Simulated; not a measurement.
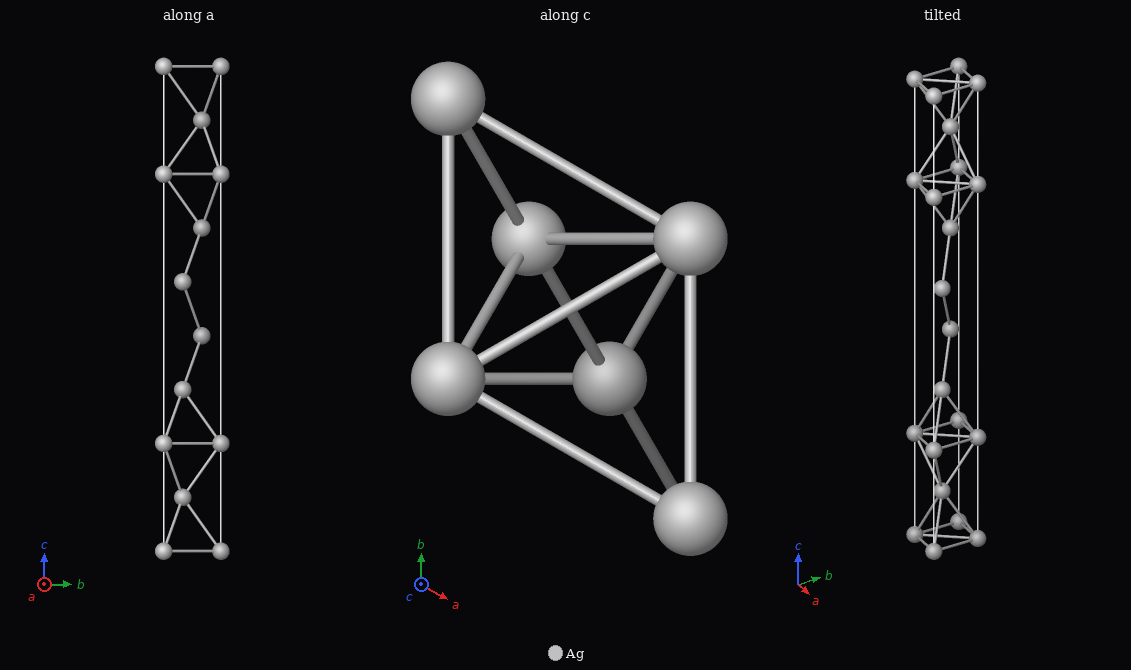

A ball-and-stick picture of a crystal structure, seen along the a axis, along the c axis and slightly off an axis. The frame is the conventional unit cell; atoms at its boundary are shown with their periodic copies.

The box has a = 2.95 Å, b = 2.95 Å, c = 21.61 Å, α = 90.00°, β = 90.00°, γ = 120.00°.

Connected in the drawing: Ag–Ag up to 3.29 Å (cut-off distances).

How many atoms count towards one cell?

9 (silver), counting shared atoms by their share.

To which lattice type does it belong?

Rhombohedral (trigonal R) lattice; the crystal system is trigonal.

Which of the 230 space groups is it?

R-3m (No. 166), with Ag on 3a and Ag on 6c.

What structure family is shown?

Α-samarium (9R) type.

Describe the bonded network.

The bonds build a three-dimensional framework.

It goes back to a structure listed in the Materials Project. Earlier steps of the study may have refined or changed the cell and positions. An electronic-structure calculation with the program was run on it.

Run time: a run of the PBE single point behind this (3 atoms in its input) took 5.4 s of wall time on one thread of Intel Xeon Platinum 8488C (Sapphire Rapids), with a peak memory of 0.44 GiB. The host was shared, and the program was a development build.
